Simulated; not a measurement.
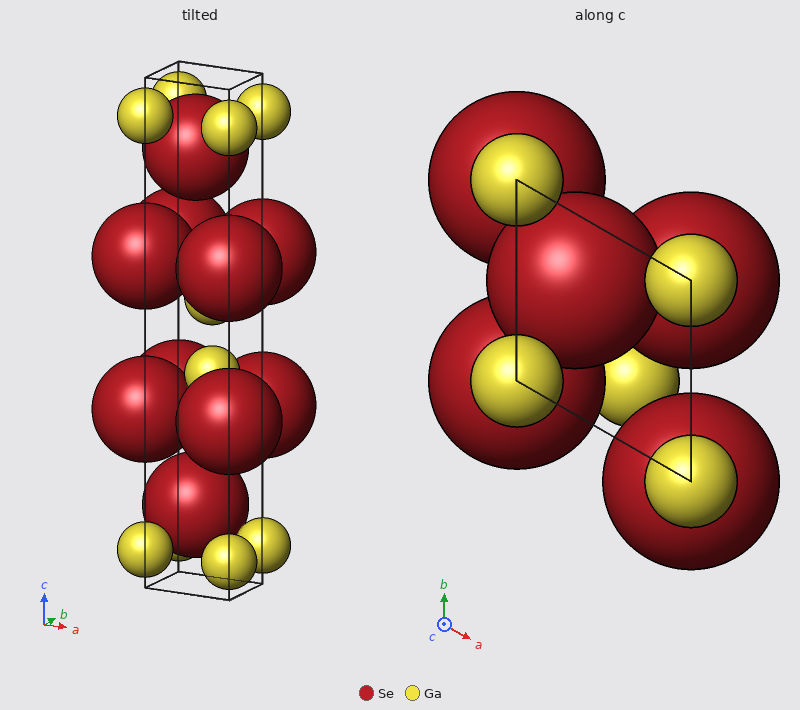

The structure above is drawn in space-filling style and viewed slightly off an axis and along the c axis. The conventional unit cell is outlined; an atom on or near a face, edge or corner is repeated at each equivalent position. Cell: a = 3.73 Å, b = 3.73 Å, c = 15.86 Å, α = 90.00°, β = 90.00°, γ = 120.00°.

Note that this is a structure as deposited in the Crystallography Open Database, scaled to 99.0 % of the listed volume, and that it hasn't been relaxed. An electronic-structure calculation with the program was run on it.

Question: State composition, symmetry and coordination.

Answer: The stoichiometry is GaSe. The lattice is primitive hexagonal and the space group P-6m2 (No. 187). Atoms per cell: 8 (4 Ga, 4 Se). Around each Se lie three Ga in a trigonal pyramidal arrangement at about 2.5 Å. Ga is surrounded by three Se and one Ga in a distorted tetrahedral arrangement (about 2.5 Å to Se, 2.4 Å to Ga).

Calculation details: unnamed code, DFT, PAW plane waves, PBE; plane-wave cutoff 420 eV, k-points about 0.24 Å⁻¹ apart, Methfessel-Paxton smearing of 0.022 eV, no spin polarisation.

Question: Is the electronic structure metallic or gapped?

Answer: A semiconductor at this level, with a gap of 1.12 eV on the k-mesh.

Question: What net charge does each kind of atom have (Bader)?

Answer: Ga +0.67 e; Se -0.67 e.

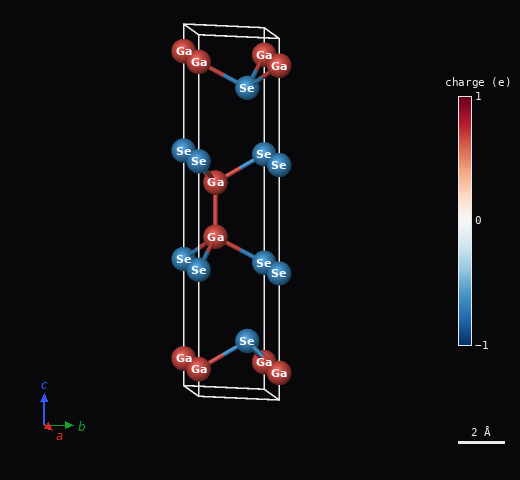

The atoms coloured by those charges. The run's cell of 8 atoms is drawn, so axes and origin can differ from the first picture.

Question: Are forces and stress small enough to call this relaxed?

Answer: No. The largest force is 0.43 eV/Å, on Ga. The pressure is 3.8 GPa, so the cell would expand.

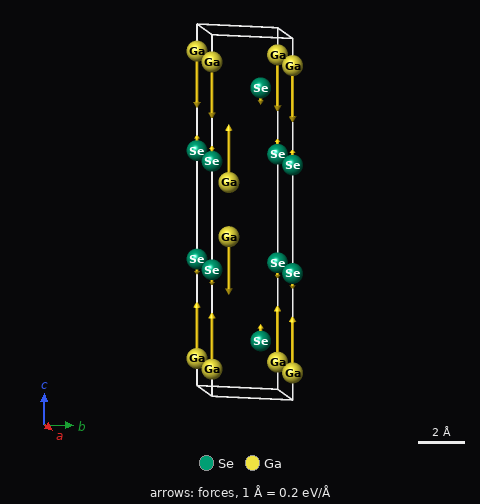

The forces as arrows. The run's cell of 8 atoms is drawn, so axes and origin can differ from the first picture.

Time and hardware: the run behind this (8 atoms in its input) took 98 s on one thread (processor not recorded). The program was a development build.
